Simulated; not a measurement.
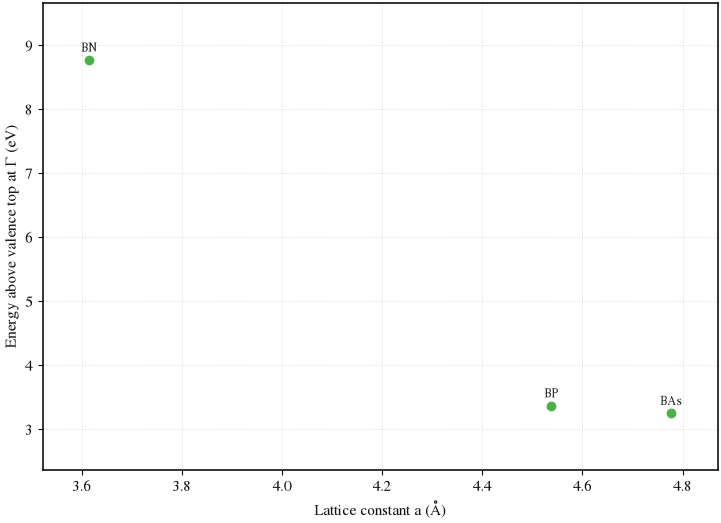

Lowest conduction level at Γ, counted from the valence-band top at Γ, for three zincblende crystals against the lattice constant, each in its database cell. All by LAPW with PBEsol, without spin-orbit coupling, no moments; potentials: all-electron LAPW.

Q: How does the value at Γ change from N to As?

A: BN 8.77, BP 3.36 and BAs 3.25 eV: it falls at each step to the heavier element.

| compound | a (Å) | k mesh | Γ (eV) | smallest gap found (eV) |
| --- | --- | --- | --- | --- |
| BN | 3.615 | 11×11×11 | 8.77 | 4.39 |
| BP | 4.538 | 10×10×10 | 3.36 | 1.14 |
| BAs | 4.777 | 15×15×15 | 3.25 | 1.09 |

LDA, GGA and most meta-GGA functionals understate gaps. The usual form of BN is layered hexagonal. BAs: spin-orbit coupling is left out, which matters for As. In BN, BP and BAs the smallest gap lies off the points plotted.

Cost: 3 timed runs behind this (inputs of 2 atoms) took 8.6 to 30 s of wall time each, on one thread of Arm Neoverse V2 or Intel Xeon at 2.5 GHz (Skylake/Cascade Lake), where recorded. Some hosts were shared, and the program was a development build.
